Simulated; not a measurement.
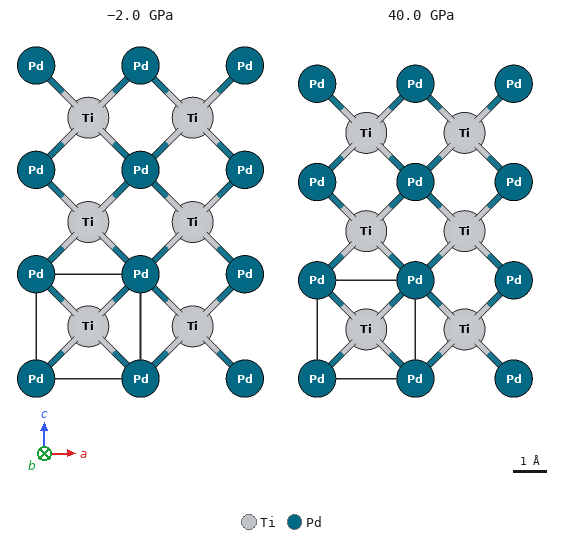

Crystalline TiPd (set up in Pm-3m), relaxed (cell and atoms) at several target pressures. The picture shows the first and the last member. A ball-and-stick model of the cell of the calculation, repeated 2 × 1 × 3 with one cell outlined, seen along the b axis.

Computed with an electronic-structure code: DFT r2SCAN, scalar-relativistic, plane waves, PAW. Set-up: plane-wave cutoff 500 eV; k-point mesh 14 × 14 × 14; occupations gaussian; smearing width 0.1 eV; no spin polarisation; cell and atoms relaxed; force threshold 0.008 eV/Å.

```tsv
pressure (GPa)	volume (Å³/atom)	a (Å)
−2.0	15.906	3.169
0.0	15.708	3.155
2.0	15.523	3.143
5.0	15.266	3.125
10.0	?	?
20.0	14.244	3.054
40.0	13.282	2.984
```

**Estimate the missing row from the others, and compare with the calculation.**

Murnaghan's form V = V₀(1 + B′P/B₀)^(−1/B′), with V₀ = 15.708 Å³ from the row at zero pressure, fits the other rows with B₀ = 166 GPa and B′ = 4.11 (largest miss 0.004 Å³). At 10.0 GPa it gives 15.708 × (1 + 4.11 × 10.0/166)^(−1/4.11) = 14.885 Å³ per atom. The calculation gives 14.884 Å³/atom (a = 3.099 Å). The estimate is 0.001 Å³/atom too high. From the first member to the last: Ti–Ti 3.169 → 2.984 Å, Pd–Ti 2.744 → 2.584 Å.

The whole series:

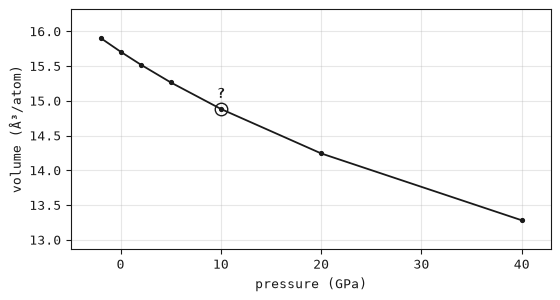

Each member starts from this one structure; whether another phase lies lower wasn't checked.

Time and hardware: 7 of the runs behind this (inputs of 2 atoms) took 37 to 63 s of wall time each (median 60 s), on one thread of Arm Neoverse N1 or Arm Neoverse V2. Among them: r2SCAN cell relaxation, 37 s. Launch command: `dft run input.yaml --threads 1 --pin off --max-ram 2560MiB --backend cpu --events-out ev --progress --plain --runs-dir out`. The hosts were shared with other jobs. The program was a development build.
